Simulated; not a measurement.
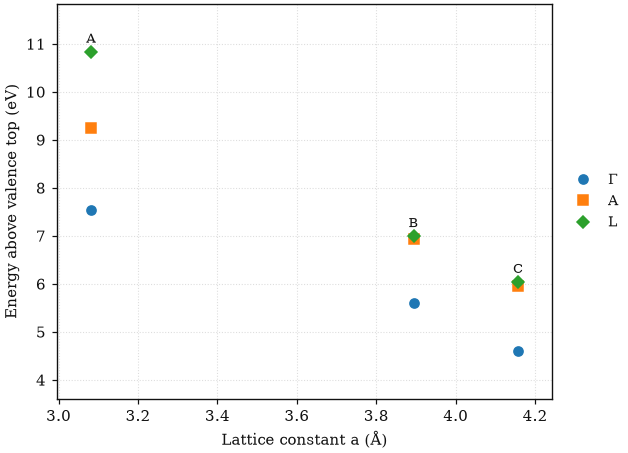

Lowest conduction level at each named k point, counted from the valence-band top at Γ, for three wurtzite crystals against the lattice constant, each in a cell relaxed with r2SCAN. All by the program with LDA, without spin-orbit coupling, no moments; potentials: built-in PAW set.

**Which letter is which compound? They are LiBr, LiF and LiCl.**

A is LiF; B is LiCl; C is LiBr.

**How does the value at Γ change from F to Br?**

LiF 7.53, LiCl 5.60 and LiBr 4.60 eV: it falls at each step to the heavier element.

**With the valence top at Γ, which of these have their lowest conduction level there too?**

LiF, LiCl and LiBr (direct among these points).

```
compound  a (Å)   k mesh  Γ (eV)  A (eV)  L (eV)
     LiF  3.081  12×12×6    7.53    9.24   10.83
    LiCl  3.894  12×12×4    5.60    6.94    6.99
    LiBr  4.157  12×12×4    4.60    5.95    6.04
```

The PAW data sets were made with another functional. LDA, GGA and most meta-GGA functionals understate gaps. The usual form of LiF is rocksalt. The usual form of LiCl is rocksalt. LiBr: spin-orbit coupling is left out, which matters for Br. The usual form of LiBr is rocksalt.

Time and hardware: 3 timed runs behind this (LDA single point; inputs of 4 atoms) took 2.1 to 10 s of wall time each, on 2 threads of various Arm Neoverse processors. Launch command: `dft run input.yaml --threads 2 --pin off --max-ram 2211MiB --backend cpu --events-out ev --progress --plain --runs-dir out`. The hosts were shared with other jobs. The program was a development build.
